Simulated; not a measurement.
**B16P16C (cell charge +3, with a compensating background) (cell with a defect): density, localisation and related maps**

Input

```
crystal:
  lattice:
    - [-4.5481927942, 4.5481927942, -4.5481927942]
    - [4.5481927942, -4.5481927942, -4.5481927942]
    - [-4.5481927942, -4.5481927942, 4.5481927942]
  atoms:
    - { symbol: B, position: [0.0013938556, 0.2501186437, 0.745349903] }
    - { symbol: B, position: [0.7431879482, 0.2501155515, 1.0035521694] }
    - { symbol: B, position: [0.462017308, 0.2489089619, 0.2325285599], spin: 0.091 }
    - { symbol: B, position: [0.2441557239, -0.0011867205, 0.7395871459] }
    - { symbol: B, position: [0.2265468636, 0.2519373707, 0.4637004948], spin: 0.091 }
    - { symbol: B, position: [0.9869625564, 0.9974968596, 0.9936376471], spin: 0.091 }
    - { symbol: B, position: [0.7374151222, -0.0011613887, 0.2463381767] }
    - { symbol: B, position: [0.4896337449, 0.7410981336, 0.7443850033] }
    - { symbol: B, position: [0.5040906965, -0.0205222781, 0.5063295595] }
    - { symbol: B, position: [0.2511794257, 0.7591177825, 1.000816055] }
    - { symbol: B, position: [-0.001348244, 0.7591270794, 0.2533985389] }
    - { symbol: B, position: [0.7747155925, 0.5207286235, 0.776945106] }
    - { symbol: B, position: [0.7421752512, 0.7411211954, 0.4918149222] }
    - { symbol: B, position: [0.4954574247, 0.5014252165, 0.9908896235] }
    - { symbol: B, position: [0.2401500764, 0.5042305948, 0.2402325084], spin: 0.091 }
    - { symbol: B, position: [-0.0113143056, 0.5014025944, 0.4976159217] }
    - { symbol: P, position: [0.0102367039, 0.505517612, 0.7537181024] }
    - { symbol: P, position: [0.7515773192, 0.5055675762, 0.012489018] }
    - { symbol: P, position: [0.4836740903, 0.506020256, 0.2358658099], spin: 0.091 }
    - { symbol: P, position: [0.2523426997, 0.2501199986, 0.7370912121] }
    - { symbol: P, position: [0.235038247, 0.5051924544, 0.4883490429], spin: 0.091 }
    - { symbol: P, position: [-0.0111822884, 0.250444113, -0.0028877346], spin: 0.091 }
    - { symbol: P, position: [0.7348949344, 0.250116387, 0.2544434201] }
    - { symbol: P, position: [0.4961280286, -0.005343011, 0.7570407805] }
    - { symbol: P, position: [0.5692754041, 0.2490703901, 0.5736351442], spin: 0.091 }
    - { symbol: P, position: [0.2327506216, -0.0060662396, -0.0186720442], spin: 0.091 }
    - { symbol: P, position: [-0.0208713567, -0.0057181032, 0.2335736571], spin: 0.091 }
    - { symbol: P, position: [0.7373540516, 0.7433714096, 0.7395451457] }
    - { symbol: P, position: [0.7548380222, -0.0052795553, 0.498319962] }
    - { symbol: P, position: [0.4935625229, 0.7501142703, -0.0042490205] }
    - { symbol: P, position: [0.2440963233, 0.7568451503, 0.2462856451] }
    - { symbol: P, position: [-0.0064401126, 0.7501228656, 0.4957551891] }
    - { symbol: C, position: [0.3900688137, 0.2505029175, 0.3917939181], spin: 0.091 }
  host:
    lattice:
      - [0.0, 2.2740963971, 2.2740963971]
      - [2.2740963971, 0.0, 2.2740963971]
      - [2.2740963971, 2.2740963971, 0.0]
    atoms:
      - { symbol: B, position: [0.0, 0.0, 0.0] }
      - { symbol: P, position: [0.25, 0.25, 0.25] }
total_charge: 3
basis:
  ecutwfc: 420
  xc_grid: 2
kpoints:
  mp_grid: { grid: [2, 2, 2], shift: [0.5, 0.5, 0.5] }
hamiltonian:
  xc: pbe
scf:
  occupations: { method: gaussian, width: 0.01 }
output:
  forces: true
  stress: false
  eigenvalues: true
  populations: true
  charged_corrections:
    defect_position: [0.25, 0.25, 0.25]
    epsilon: [[9.2563, 0.0, 0.0], [0.0, 9.2563, 0.0], [0.0, 0.0, 9.2563]]
  write_density: true
  write_potential: true
  elf: true
  volumetric_format: npy
magnetization:
  spin_polarized: true
relax:
  adjacent_minimum: "off"
  f_tol: 0.025
  max_steps: 45
```

Run with:

```sh
dft run input.yaml --threads 4 --pin off --max-ram 10240MiB --backend cpu --events-out ev --progress --plain --runs-dir out
```

The fields are those of the run's last geometry, not of the input's.

The program warned that a starting moment wasn't kept; spin-polarised, but the moments vanished.

All numbers below come from DFT PBE, scalar-relativistic, plane waves, PAW.

Core electrons are frozen (PAW), and the valence fields are smoothed inside the atomic spheres.

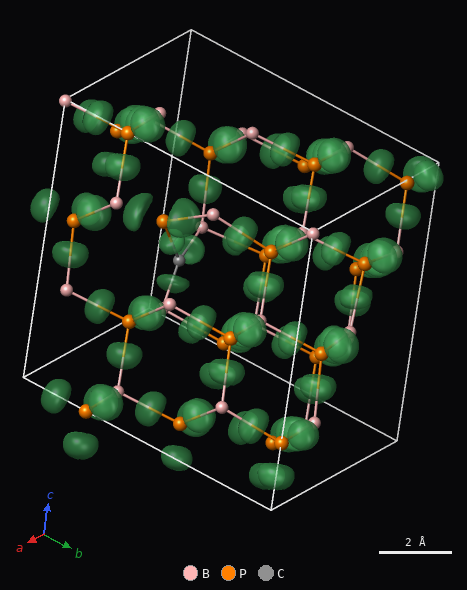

Figure 1. Isosurface of the ELF at 0.85 (green), seen slightly off an axis. Core shells and regions of very low density are left out. Sticks mark near contacts.

Where are the electrons localised?

Answer. The surface consists of two regions between bonded B–C atoms, 62 regions between bonded B–P atoms and one region between bonded C–P atoms, counted in one cell of 33 atoms. Any copies at cell faces, edges or corners count once. Profiles from the grid: B–C (1.54 Å): the ELF peaks at about 0.90 between the atoms. P–C (1.69 Å): the ELF peaks at about 0.90 between the atoms.

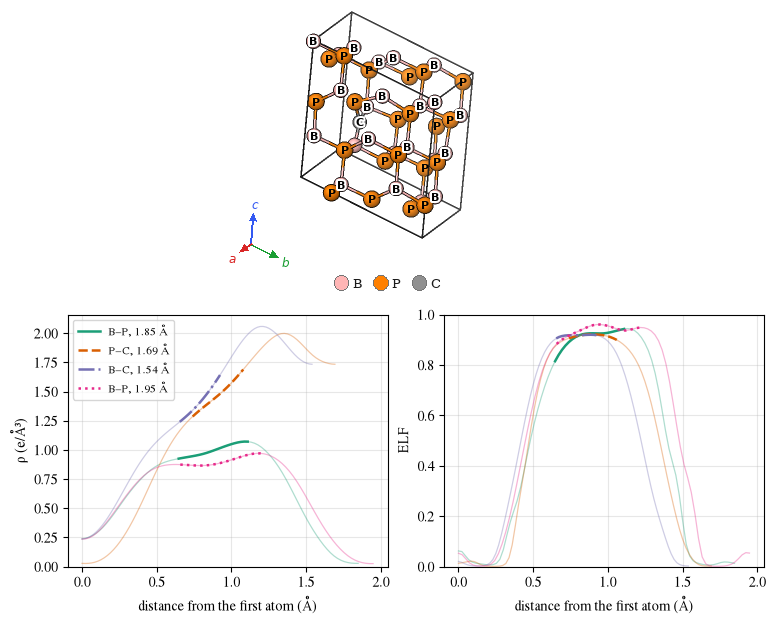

Figure 2. Valence charge density (pseudo) and ELF along straight lines between neighbouring atoms. Thin, pale parts lie inside the atomic spheres. The structure is drawn too.

Compare the contacts.

Answer. B–P (1.85 Å): the density is about 1 e/Å³ at the midpoint; the ELF peaks at about 0.95 between the atoms.
P–C (1.69 Å): the density is about 1.4 e/Å³ at the midpoint; the ELF peaks at about 0.90 between the atoms.
B–C (1.54 Å): the density is about 1.4 e/Å³ at the midpoint; the ELF peaks at about 0.90 between the atoms.
B–P (1.95 Å): ρ at the midpoint is about 0.9 e/Å³; the ELF peaks at about 0.95 between the atoms.

Metal or insulator at this level of theory?

Answer. It has no gap at the Fermi level at this level of theory.

Cost: the PBE relaxation behind this (33 atoms in its input) took 63 s on 4 threads of AMD EPYC 7B13 (Zen 3), with a peak memory of 1.2 GiB. The machine was shared with other jobs. The program was a development build.
